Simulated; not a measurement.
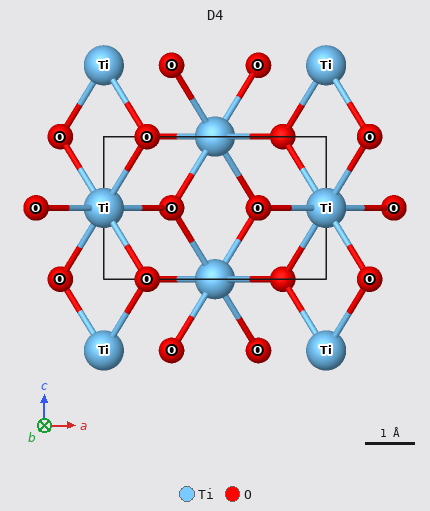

A crystal of TiO₂ (set up in P4_2/mnm), relaxed (cell and atoms) with several dispersion corrections. The picture shows the result with D4. A ball-and-stick model of the cell of the calculation, seen along the b axis.

Computed with an electronic-structure code: PBE, built-in PAW. (plane-wave cutoff 420 eV; k-point mesh 6 × 6 × 9; occupations fermi-dirac; smearing width 0.05 eV; no spin polarisation; cell and atoms relaxed; force threshold 0.01 eV/Å)

```tsv
dispersion correction	volume (Å³/atom)	a (Å)	c (Å)
none	?	?	?
D4	10.453	4.607	2.955
D3(BJ)-ATM	10.482	4.613	2.956
D3(BJ)	10.454	4.608	2.954
```

**One row is withheld. What does the calculation give there?**

With none the volume is the largest of the series, above D3(BJ)-ATM (10.482). The calculation gives 10.650 Å³/atom (a = 4.643 Å, c = 2.964 Å). In order of volume: D4 ≈ D3(BJ) < D3(BJ)-ATM < none; the spread is 1.9 %.

Whether another phase lies lower wasn't checked.

Time and hardware: 4 timed runs behind this (inputs of 6 atoms) took 14 to 26 s of wall time each, on 2 threads of Arm Neoverse V1. For example: PBE+D3(BJ) cell relaxation, 14 s; PBE+D4 cell relaxation, 21 s; PBE cell relaxation, 24 s. This isn't a like-for-like benchmark. The hosts were shared, and the program was a development build.
